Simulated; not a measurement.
```yaml
crystal:
  lattice:
    - [3.83057, 0.00000, 0.00000]
    - [-1.91528, 3.15940, 0.00000]
    - [0.00000, 0.00000, 31.84282]
  atoms:
    - { symbol: S, position: [0.66322, 0.32643, 0.45554] }
    - { symbol: Zr, position: [0.00000, 0.00000, 0.50000] }
    - { symbol: S, position: [0.33678, 0.67357, 0.54446] }
```

Changed on purpose from its base cell (strain along x +0.050, atoms relaxed).

Computed with an electronic-structure code, DFT PBE+D3(BJ), scalar-relativistic, plane waves, PAW.

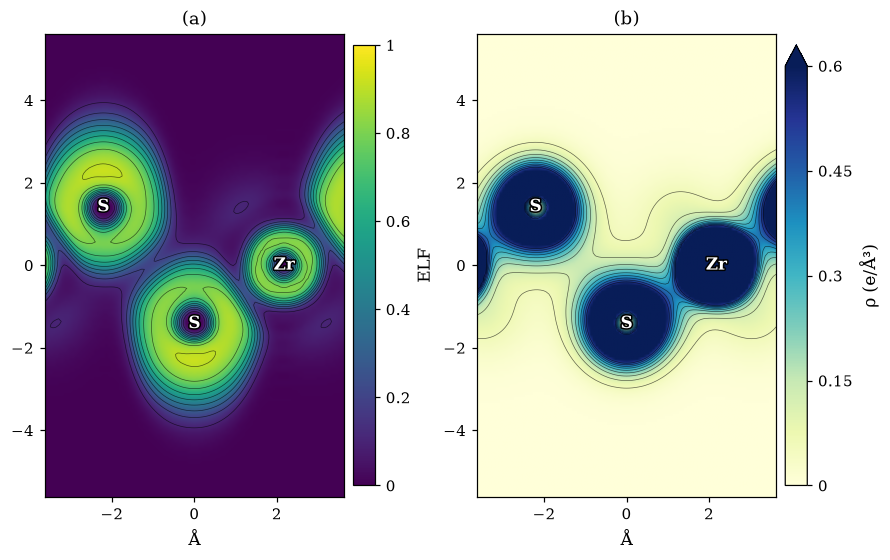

ZrS₂ (slab). (a) ELF; (b) valence pseudo-density on the (110) plane of the calculation cell, a cut from vacuum to vacuum.

The density is the valence pseudo-density of a PAW calculation; it isn't the true density close to the nuclei.

### Interpret the plot.

- The section cuts through S and Zr sites.
- The density dies away to nearly zero in the vacuum.
- The features right at Zr lie inside the PAW spheres, where the map follows smoothed inner orbitals and isn't to be read closely.

Timing: the PBE+D3(BJ) relaxation behind this (3 atoms in its input) took 89 s (wall time) on one thread of Arm Neoverse V1, with a peak memory of 0.65 GiB. The host was shared, so the time is rough. The program was a development build.
